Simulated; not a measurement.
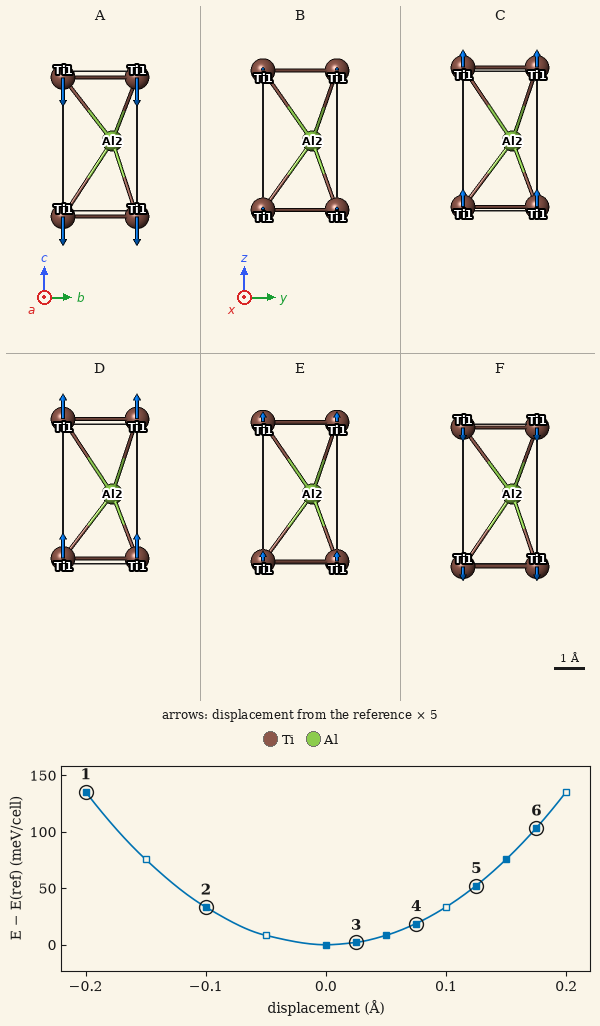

Crystalline TiAl (P-6m2): the whole Ti sublattice is shifted rigidly, along Cartesian [0 0 1], all else fixed. The frames are shuffled; the numbered points of the plot belong to them. Hollow markers are points alike by symmetry, not computed again. Style: ball-and-stick. Shown: the cell of the calculation, along the a axis. Blue arrows: displacements from the reference.

The calculation used DFT PBEsol, scalar-relativistic, plane waves, PAW. Settings: plane-wave cutoff 420 eV; k-point mesh 18 × 18 × 10; occupations gaussian; smearing width 0.15 eV; no spin polarisation. Energies (free energies at the smearing named) are counted from the cell as listed in its source, which wasn't relaxed.

Which frame belongs to which numbered point?

Answer. Point 1 is frame A (the displacement −0.20 Å, 135.5 meV/cell); 2 is frame F (the displacement −0.10 Å, 33.4 meV/cell); 3 is frame B (the displacement 0.025 Å, 2.1 meV/cell); 4 is frame E (the displacement 0.075 Å, 18.8 meV/cell); 5 is frame C (the displacement 0.125 Å, 52.4 meV/cell); 6 is frame D (the displacement 0.175 Å, 103.3 meV/cell). The lowest computed point lies at the displacement 0.00 Å (0.0 meV/cell). At the ends of the scan the energy is 135.5 meV/cell (−0.20 Å) and 135.5 meV/cell (0.20 Å). A fit over the points gives a curvature at zero of about 6.7 eV/Å² per cell. The well is symmetric. At the highest point the shortest interatomic distance is 2.71 Å, against 2.87 Å in the reference. The distortion takes the space group from P-6m2 to P3m1.

Run times: 9 of the runs behind this (PBEsol single point; inputs of 2 atoms) took 20 to 35 s of wall time each (median 24 s), on one thread of Intel Xeon at 2.5 GHz (Skylake/Cascade Lake). Launch command: `dft run input.yaml --threads 1 --pin off --max-ram 2560MiB --backend cpu --events-out ev --progress --plain --runs-dir out`. The hosts were shared with other jobs. The program was a development build.
